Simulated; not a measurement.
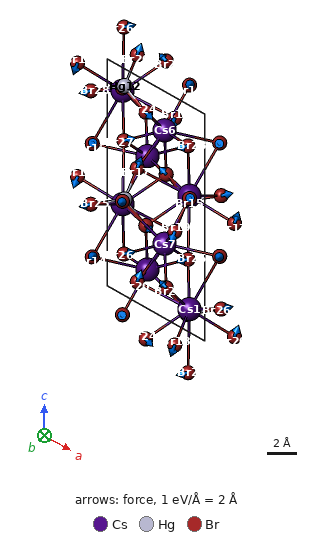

Starting geometry of solid Cs2HgBr4 (set up in P2_1/c) with the computed forces as blue arrows. Style: ball-and-stick. Shown: the cell of the calculation, along the b axis.

Method: DFT, PBE, plane-wave PAW, default files, scalar-relativistic. Set-up: plane-wave cutoff 420 eV; k-point mesh 4 × 3 × 2; occupations fermi dirac; smearing width 0.02 eV; no spin polarisation; atoms relaxed in a fixed cell; force threshold 0.02 eV/Å; at most 60 steps.

**What follows when this structure is relaxed?**

It isn't relaxed: the largest force vector, on Br atoms, is 0.55 eV/Å. The final displacements follow the starting forces only in part (cosine between the two patterns 0.31). After 6 accepted moves (7 points after the start) the energy has fallen by 0.295 eV per cell of the calculation. The largest force component goes from 0.55 to 0.0023 eV/Å. 1 step only repeated the SCF at the same geometry. The largest moves, 0.27 Å, are those of Br atoms. Largest moves by element: Br 0.27 Å, Cs 0.13 Å, Hg 0.02 Å. The cell doesn't change. Among the contacts that change: Br–Cs 4.531 → 4.903 Å, Br–Cs 4.044 → 3.755 Å, Br–Cs 4.234 → 4.417 Å, Br–Cs 4.013 → 3.845 Å. Bond angles that change, for instance: Cs–Br–Hg 146.8° → 138.9°, Cs–Br–Hg 167.5° → 160.3°, Cs–Br–Cs 161.0° → 154.5°. The space group stays P2_1/c (No. 14).

The run behind this (28 atoms in its input) took 3.8 min (wall time) on 4 threads of Arm Neoverse V2. Command: `dft run input.yaml --threads 4 --pin off --max-ram 8192MiB --backend cpu --events-out ev --progress --plain --runs-dir out`. The host was shared with other jobs. The program was a development build.
